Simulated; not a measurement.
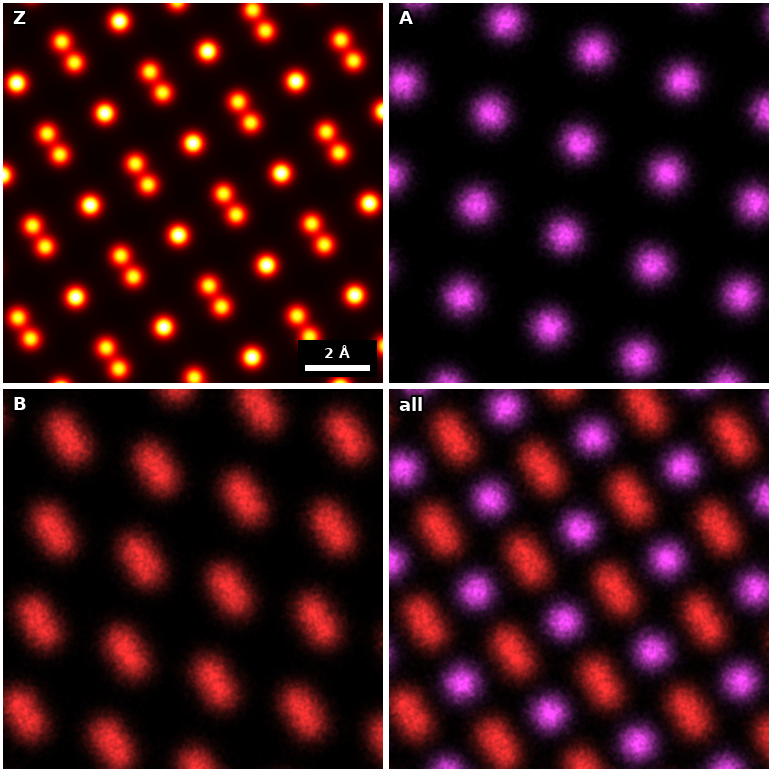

ZrSe₂ (P-3m1, No. 164) along [211]. Panel Z: Simulation: incoherent imaging, intensity Z^1.7 per atom, probe width 0.50 Å, thin sample. The probe carries 25 % of its weight in a tail 2.5 times as wide. The other panels are simulated element maps (the number of atoms of one element along the beam, blurred by 0.9 Å, with counting noise; each on its own scale, no channelling); the last overlays them. Model: a calculation's input that goes back to an entry of the Crystallography Open Database (an earlier step may have relaxed or displaced it).

Space group P-3m1 (No. 164). a = 3.789 Å, b = 3.789 Å, c = 6.181 Å, α = 90.00°, β = 90.00°, γ = 120.00°
| atom | site | symmetry | x | y | z |
| --- | --- | --- | --- | --- | --- |
| Zr | 1a | -3m. | 0.0000 | 0.0000 | 0.0000 |
| Se | 2d | 3m. | 0.3333 | 0.6667 | 0.2537 |

Q: Which element does each lettered map show?

A: Zr, B: Se. The projected cell (2.94 × 2.94 Å, 100°) holds 3 columns: 2 of Se and 1 of Zr. No column is shared by two of the mapped elements.

Time and hardware: the PBE single point behind this (3 atoms in its input) took 0.92 s of wall time on 4 threads (processor not recorded). The command was `dft run input.yaml --threads 4 --pin off --max-ram 3686MiB --backend cpu --events-out ev --progress --plain --runs-dir out`. The program was a development build.
